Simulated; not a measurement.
**Single-point calculation, with input and output: TiO₂**

TiO₂ (Cmmm, 12 atoms in the cell), computed with DFT PBE, scalar-relativistic, plane waves, PAW, no spin polarisation.

The structure derives from an entry of the Crystallography Open Database. It belongs to a series of runs on one base structure; here: the crystal above the cut slid by 0.5 of the vector 1 a1 + 0 a2 (3.799 Å). Figures and captions count atoms from 1; the log counts them from 0 in places.

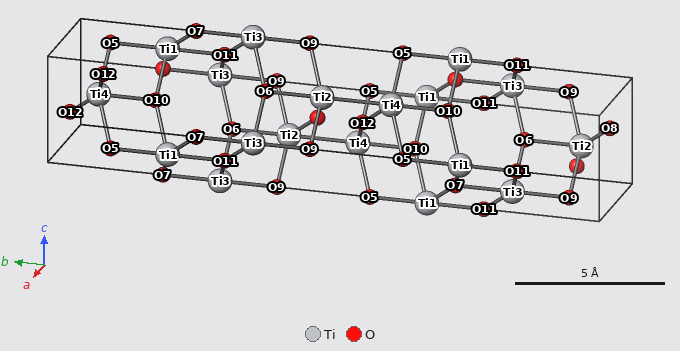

*The structure (ball-and-stick view of the cell 2 times as large as that of the calculation, set on its symmetry axes, seen at an oblique angle; atoms are numbered from 1 in the order of the input). An atom can appear more than once, as a periodic image.*

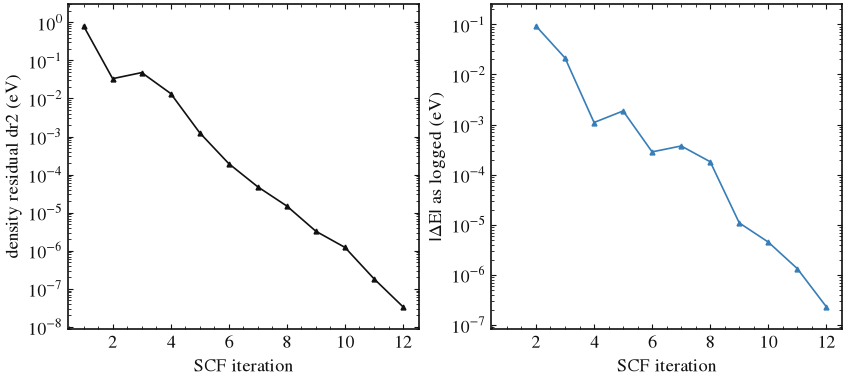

*Convergence of the self-consistent field: density residual dr2 and size of the energy change against the SCF iteration.*

The residual falls almost steadily, with no more than small rises.

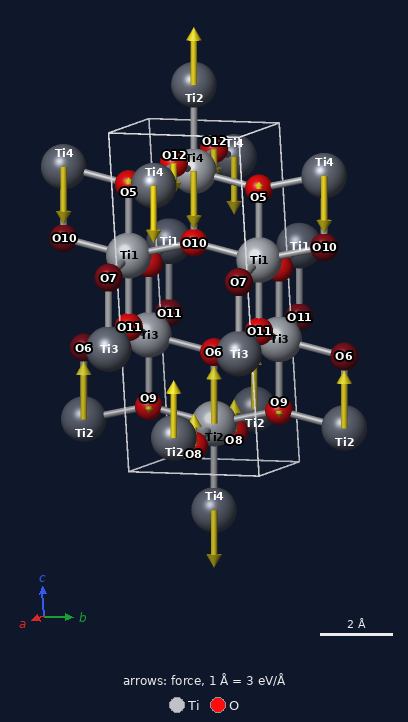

*Forces on the atoms as yellow arrows (ball-and-stick view of the cell of the calculation, seen slightly off an axis; neighbours outside the cell are drawn fainter; atoms are numbered from 1 in the order of the input); the smallest are left out.*

The largest act on Ti2, Ti4 (4.87 eV/Å); O8, O12 (2.71 eV/Å). The geometry is not a stationary point of this energy.

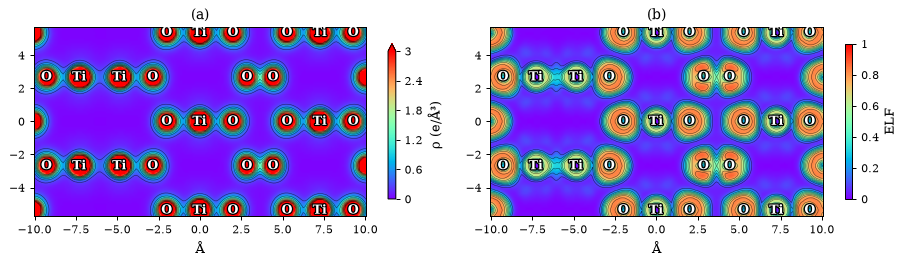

*(a) valence electron density; (b) electron localisation function on the (101) plane of the conventional cell.*

Ti–Ti (2.42 Å): ρ at the midpoint is about 0.4 e/Å³; the ELF is about 0.30 at the midpoint; no localised pair between them. Ti–O (2.00 Å): the density is about 0.63 e/Å³ at the midpoint; the ELF is about 0.20 at the midpoint (a polar contact without a shared pair, in a metal). Away from the nuclei the density in this plane falls to 0.009 e/Å³ at its lowest. The strong features right at Ti lie inside the PAW spheres (semicore, d or f shells) and say nothing about bonding. The fields are those of the smooth PAW valence density.

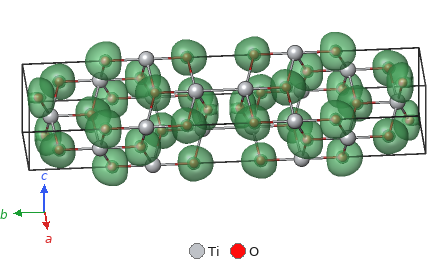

*Isosurface of the electron localisation function at 0.65 (green), seen at an oblique angle. Only the valence region is drawn (cores and ρ < 0.01 e/Å³ removed). Sticks mark near contacts. The outline is the cell set on symmetry axes.*

Values along some short contacts: Ti–O (1.95 Å): the ELF is about 0.20 at the midpoint; no shared pair; the contact is polar. Ti–Ti (2.42 Å): the ELF is about 0.30 at the midpoint (no shared electron pair).

These pictures come from the run below.

The input
```yaml
crystal:
  lattice:
    - [-3.7992225376, 0.0, 0.0]
    - [0.0, -3.7992225376, 0.0]
    - [-1.8996112688, 0.0, 9.6968968543]
  atoms:
    - { symbol: Ti, position: [-0.3125, 1.0, 0.625] }
    - { symbol: Ti, position: [0.4375, 0.5, 0.125] }
    - { symbol: Ti, position: [0.3125, 0.0, 0.375] }
    - { symbol: Ti, position: [-0.4375, 0.5, 0.875] }
    - { symbol: O, position: [-0.415753363, 0.0, 0.831506726] }
    - { symbol: O, position: [0.334246637, 0.5, 0.331506726] }
    - { symbol: O, position: [0.209246637, 0.0, 0.581506726] }
    - { symbol: O, position: [-0.040753363, 0.5, 0.081506726] }
    - { symbol: O, position: [0.415753363, 0.0, 0.168493274] }
    - { symbol: O, position: [-0.334246637, 0.5, 0.668493274] }
    - { symbol: O, position: [-0.209246637, 0.0, 0.418493274] }
    - { symbol: O, position: [0.040753363, 0.5, 0.918493274] }
basis:
  ecutwfc: 420
kpoints:
  mp_grid: { grid: [7, 7, 3] }
hamiltonian:
  xc: pbe
scf:
  occupations: { method: gaussian, width: 0.05 }
output:
  forces: true
  stress: true
  eigenvalues: true
  write_density: true
  write_potential: true
  elf: true
  volumetric_format: npy
```

Run as:
```bash
dft run input.yaml --threads 2 --pin off --max-ram 5120MiB --backend cpu --events-out ev --progress --plain --runs-dir out
```

Output
```
Warning: crystal.symmetry: narrowed to the stabiliser of the k-point mesh — unitary ops 8 → 4; excluded 4 operations that carry a point of the 7×7×3 mesh (shift [0, 0, 0]) off the mesh (the run samples exactly the mesh kpoints.mp_grid names, as under crystal.symmetry.detect: false, and its converged state has the mesh's symmetry, not the crystal's; ε∞, the Born charges and the force constants of a linear response (`dielectric:` by the response, `phonons.method: dfpt`) are averaged over those of the crystal's operations that the state keeps within a tolerance, where `mesh_tensors`, `unaveraged_element` or `gamma_mean_max_change_ev_ang2` stands beside them; a row that `dielectric.field_direction` solves alone is averaged likewise, with nothing beside; a Γ-centred mesh of equal divisions is mapped onto itself by every operation and keeps the whole group, as does a half-shifted one under kpoints.further_shifts: images)
Engine: dft, aarch64-unknown-linux-gnu
Pseudopotentials: kind: paw
Pseudopotential: Ti, paw, valence charge 12, recommended cutoff 420 eV (normal), Ti.paw
Pseudopotential: O, paw, valence charge 6, recommended cutoff 420 eV (normal), O.paw
Functional definition: PBE
  parameter kappa = 0.804
  parameter beta = 0.06672455060314922
  exchange = pbe_x(kappa = kappa, mu = beta*pi^2/3)
  correlation = pbe_c(beta = beta)
Crystal: 12 atoms, lattice volume = 139.966 Å³
Basis set: ecut = 420 eV, 2735 PW (Γ), exchange–correlation on 54×54×144 points (8 copies of the dense FFT grid, shifted against one another)
Bands: 60, of which v1, the nominal top of the filled ones, is band 48 counted from 1 (47 counted from 0)
Symmetry: 4 space group operations
k-points: 44 of 147
Non-local potential: Ti, projectors of the file, l = 0: 3, l = 1: 2, l = 2: 3, l = 3: 1
Non-local potential: O, projectors of the file, l = 0: 2, l = 1: 2, l = 2: 1
PAW form: soft (Blöchl's): semilocal exchange-correlation on the pseudo side does not see the compensation charge
PAW one-centre angular grid: Ti, 590 points (default); XC on 64 Gauss nodes
PAW one-centre angular grid: O, 110 points (default); XC on 64 Gauss nodes
Initial density: superposition of atomic densities (neutral atoms: chi_scale 0, normalization atom), corrected by the library's trained network
Initial wavefunctions: pseudopotential atomic-orbital guess
Functional: x = pbe(κ = 0.804, μ = 0.2195149727645171), c = pbe(β = 0.06672455060314922)
SCF iter   1: F=—  HF=-14547.435904 eV  |F-HF|=—  |Δ(HF+E_count)|=         —  Δρ=2.12e-2  dr2=8.03e-1  ethr=1.77e-3  ⟨swp⟩=5.1  Hψ=10059  notcnv=0  defer=6
preconditioner: auto → LDOS  [metal: Δε(μ)=0.006 eV  Ē_g=9.497 eV  σ=0.050 eV  W_gap=0.07  n_scr=48 (ndim 8)  ℏωp=25.1 eV  f_vac=0.106  D(μ)=10.25/eV (n_scr^D=104)  β→1.0]
SCF iter   2: F=—  HF=-14547.343149 eV  |F-HF|=—  |Δ(HF+E_count)|=   9.28e-2  Δρ=6.74e-3  dr2=3.32e-2  ethr=8.36e-4  ⟨swp⟩=2.0  Hψ=3319  notcnv=0  defer=178
SCF iter   3: F=—  HF=-14547.364519 eV  |F-HF|=—  |Δ(HF+E_count)|=   2.14e-2  Δρ=5.75e-3  dr2=4.79e-2  ethr=3.46e-5  ⟨swp⟩=2.0  Hψ=4784  notcnv=0  defer=204
SCF iter   4: F=—  HF=-14547.363421 eV  |F-HF|=—  |Δ(HF+E_count)|=   1.10e-3  Δρ=3.18e-3  dr2=1.35e-2  ethr=3.46e-5  ⟨swp⟩=2.0  Hψ=4035  notcnv=0  defer=204
SCF iter   5: F=—  HF=-14547.361555 eV  |F-HF|=—  |Δ(HF+E_count)|=   1.87e-3  Δρ=1.06e-3  dr2=1.25e-3  ethr=1.41e-5  ⟨swp⟩=2.0  Hψ=3997  notcnv=0  defer=204
SCF iter   6: F=—  HF=-14547.361841 eV  |F-HF|=—  |Δ(HF+E_count)|=   2.85e-4  Δρ=4.80e-4  dr2=1.94e-4  ethr=1.31e-6  ⟨swp⟩=2.0  Hψ=3587  notcnv=0  defer=200
SCF iter   7: F=—  HF=-14547.362215 eV  |F-HF|=—  |Δ(HF+E_count)|=   3.74e-4  Δρ=2.44e-4  dr2=4.76e-5  ethr=2.02e-7  ⟨swp⟩=2.0  Hψ=3623  notcnv=0  defer=200
SCF iter   8: F=—  HF=-14547.362396 eV  |F-HF|=—  |Δ(HF+E_count)|=   1.81e-4  Δρ=1.15e-4  dr2=1.49e-5  ethr=4.95e-8  ⟨swp⟩=2.0  Hψ=4529  notcnv=0  defer=195
SCF iter   9: F=—  HF=-14547.362407 eV  |F-HF|=—  |Δ(HF+E_count)|=   1.09e-5  Δρ=6.02e-5  dr2=3.24e-6  ethr=1.55e-8  ⟨swp⟩=2.0  Hψ=4240  notcnv=0  defer=195
SCF iter  10: F=—  HF=-14547.362412 eV  |F-HF|=—  |Δ(HF+E_count)|=   4.51e-6  Δρ=3.29e-5  dr2=1.22e-6  ethr=3.38e-9  ⟨swp⟩=2.0  Hψ=4369  notcnv=0  defer=195
SCF iter  11: F=—  HF=-14547.362413 eV  |F-HF|=—  |Δ(HF+E_count)|=   1.33e-6  Δρ=1.36e-5  dr2=1.83e-7  ethr=1.27e-9  ⟨swp⟩=2.0  Hψ=4356  notcnv=0  defer=195
SCF iter  12: F=-14547.362413 eV  HF=-14547.362413 eV  |F-HF|=4.72e-8  |Δ(HF+E_count)|=   2.30e-7  Δρ=6.89e-6  dr2=3.35e-8  ethr=1.04e-10  ⟨swp⟩=13.9  Hψ=17503  notcnv=0
SCF 1 converged in 12 iterations: F = -14547.362413 eV  dr2 = 3.35e-8
  greatest PAW one-centre occupation: 0.999 electrons in one spin orbital (limit 2), on the Ti atom at site 2 (counted from 0), in its partial waves of l = 0
SCF converged after 12 iterations
Free energy (F): -14547.362413 eV
Harris-Foulkes:  -14547.362413 eV  (|F-HF|=4.72e-8)
Internal energy: -14547.349619 eV  (E = F + TS)
E sigma→0 (E₀):  -14547.356016 eV
Entropy (-TS):   -0.012794 eV (-1.066 meV/atom)
Fermi energy:    9.436850 eV
--- Per-component energies (eV) ---
  E_band       = -921.077651
  E_kinetic    = 2495.512962
  E_local      = -7265.083428  (includes V_loc(G=0)·N_el)
  E_nonlocal   = 402.180183
  E_hartree    = 2824.071177
  E_xc         = -983.169789
  E_vxc        = -1244.966666  (∫ρ·V_xc dr)
  E_paw        = -5447.330513  (= ΣΔE_a)
  E_vpaw       = -956.885441  (= ΣTr[D̂ρ^β])
  E_aug_tail   = 0.020059  (compensation charges beyond the density's cutoff)
  E_ewald      = -6573.550270
  E_smearing   = -0.012794  (= −TS)
  E_closure    = -0.000000  (closes the sum)
  Σ components = -14547.362413   (vs F -14547.362413, Δ=0.00e0)
--- Forces (eV/Å), atoms counted from 1 ---
  atom   1  Ti    -0.00013808     0.00000000    -0.12776696
  atom   2  Ti    -0.00039384     0.00000000     4.86577060
  atom   3  Ti     0.00013808     0.00000000     0.12776696
  atom   4  Ti     0.00039384     0.00000000    -4.86577060
  atom   5  O      0.00007710     0.00000000     0.57202538
  atom   6  O      0.00007795     0.00000000     0.26500239
  atom   7  O      0.00035054     0.00000000     0.08300024
  atom   8  O     -0.00018127     0.00000000     2.70545004
  atom   9  O     -0.00007710     0.00000000    -0.57202538
  atom  10  O     -0.00007795     0.00000000    -0.26500239
  atom  11  O     -0.00035054     0.00000000    -0.08300024
  atom  12  O      0.00018127     0.00000000    -2.70545004
  max |Σ_I F_I| component: 4.44e-16 eV/Å
--- Stress (GPa, compression-positive) ---
       -0.230637       0.000000       0.000184
        0.000000       1.406508       0.000000
        0.000184       0.000000      19.538257
  P = ⅓ Tr σ = 6.9047 GPa (69.047 kbar)
--- Band table (eV; the first three rows and the last of 44) ---
  k-point 0: bands = ["-49.1011", "-49.0750", "-48.6314", "-48.4802", "-25.5130", "-25.3644", "-25.3167", "-25.3092", "-25.2952", "-25.2816", "-25.2543", "-24.9379", "-24.9344", "-24.8333", "-24.8149", "-24.4575", "-13.0649", "-10.2200", "-9.8729", "-9.4683", "-9.3148", "-9.2089", "-8.9860", "-8.4116", "1.4292", "2.3342", "3.2829", "3.4144", "3.4739", "3.4887", "3.6701", "3.7074", "3.8851", "5.1347", "5.1455", "5.2205", "5.2333", "5.4551", "5.6974", "6.0175", "6.1162", "6.2408", "6.3686", "6.8010", "6.8153", "6.9059", "7.1238", "9.5006", "9.6073", "9.6466", "9.7294", "9.9618", "9.9898", "10.1959", "10.7638", "11.0884", "11.1207", "11.3358", "11.3867", "11.7550"]
  k-point 1: bands = ["-49.1011", "-49.0751", "-48.6314", "-48.4802", "-25.4942", "-25.3687", "-25.3644", "-25.3160", "-25.2960", "-25.2815", "-25.2118", "-24.9380", "-24.9342", "-24.8334", "-24.8149", "-24.4592", "-13.0646", "-10.2193", "-9.8763", "-9.4637", "-9.3289", "-9.1925", "-8.9891", "-8.4128", "1.4295", "2.3339", "3.3447", "3.3881", "3.4897", "3.5060", "3.5487", "3.7802", "3.8794", "5.0812", "5.1309", "5.1528", "5.2332", "5.6559", "5.7036", "6.0763", "6.0805", "6.2018", "6.2571", "6.6888", "6.9202", "6.9701", "7.0718", "9.4542", "9.7183", "9.7218", "9.7554", "9.8901", "9.9611", "10.2309", "10.7688", "11.0829", "11.1091", "11.3628", "11.3731", "11.7519"]
  k-point 2: bands = ["-49.1007", "-49.0746", "-48.6311", "-48.4799", "-25.5108", "-25.3637", "-25.3490", "-25.3167", "-25.3063", "-25.2809", "-25.2406", "-24.9487", "-24.9373", "-24.8458", "-24.8144", "-24.4560", "-13.0570", "-10.1326", "-9.7475", "-9.4123", "-9.2566", "-9.1449", "-8.9608", "-8.4137", "1.4361", "2.3463", "3.0346", "3.1871", "3.2285", "3.5018", "3.7147", "3.7933", "3.7937", "4.9952", "5.1002", "5.1013", "5.5261", "5.6580", "5.6623", "5.6948", "5.9505", "6.0151", "6.2508", "6.5043", "6.6840", "6.7802", "6.9870", "9.5786", "9.7420", "9.8124", "9.9138", "9.9506", "10.0980", "10.3857", "10.7699", "10.7780", "10.9095", "11.2092", "11.3262", "11.5823"]
  k-point 43: bands = ["-49.0870", "-49.0812", "-48.6273", "-48.4766", "-25.5018", "-25.4897", "-25.4333", "-25.3895", "-25.3056", "-25.3038", "-25.2113", "-25.0559", "-24.9914", "-24.8947", "-24.8915", "-24.4488", "-12.5681", "-9.1756", "-9.1170", "-8.9324", "-8.9267", "-8.7876", "-8.7413", "-7.7687", "1.2341", "1.8340", "2.3680", "2.6658", "2.8334", "2.8974", "3.3122", "3.3681", "3.4266", "3.6473", "3.7058", "3.8136", "3.8665", "4.1376", "4.4513", "4.8000", "4.8816", "5.3554", "5.5828", "6.2263", "6.7406", "6.9110", "7.4212", "9.1748", "9.2248", "9.6409", "9.9328", "10.6387", "10.6592", "10.7398", "11.0204", "11.5497", "11.9015", "11.9280", "11.9461", "12.2819"]
```

Key numbers

| quantity | value |
| --- | --- |
| outcome | converged |
| space group (tolerance 0.01 Å) | Cmmm (65) |
| electrons treated | 96 |
| free energy | −14547.3624 eV |
| Fermi energy | 9.437 eV |
| gap on the k-point mesh | none (metallic) |
| pressure | 6.90 GPa |
| largest force (length of the vector) | 4.866 eV/Å |
| hardware | 2 threads of Arm Neoverse V2, 24 GiB of memory available, shared host |
| wall time | 20 s (CPU time 39 s) |
| peak memory | 0.58 GiB |

Warnings of the run: the k-point mesh lowers the symmetry that the run can use.
